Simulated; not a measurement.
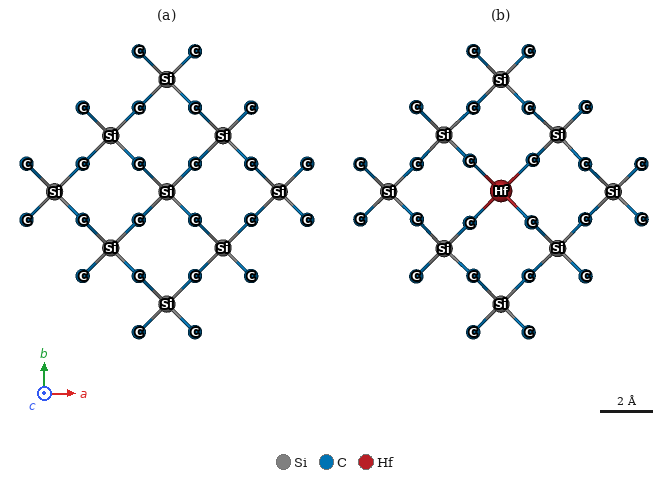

Left: perfect SiC. Right: the same region with one point defect, after relaxing the atoms in a supercell of 32 sites. The picture is a ball-and-stick view of the atoms within 6.0 Å of one point, in a slice 3.4 Å thick across the line of sight, seen along the c axis.

The calculation used DFT PBE, scalar-relativistic, plane waves, PAW. (plane-wave cutoff 420 eV; k-point mesh 2 × 2 × 2; occupations gaussian; smearing width 0.01 eV; mesh shifted by (0.5, 0.5, 0.5); collinear spin) The cell is small and the k-mesh coarse, so the numbers are rough. A uniform background neutralises the charged cell. The axes drawn are those of the host's conventional cell.

Which defect is it?

A silicon atom is replaced by hafnium.

The charge state of the cell is +1.

What does the relaxation do around it?

In the host the Si atom has 4 C at 1.90 Å; the Hf atom ends with 4 C at 2.10 to 2.12 Å. Of the host's atoms, a carbon atom moves furthest from its site, by 0.25 Å.

Wall times with 32 atoms in the input, where recorded: PBE single point, 2.5 s on 4 threads of Arm Neoverse V1; PBE relaxation, 66 s on 4 threads of Intel Xeon 6975P-C (Granite Rapids). Each time covers all that its run computed. The machines were shared, and the program was a development build.
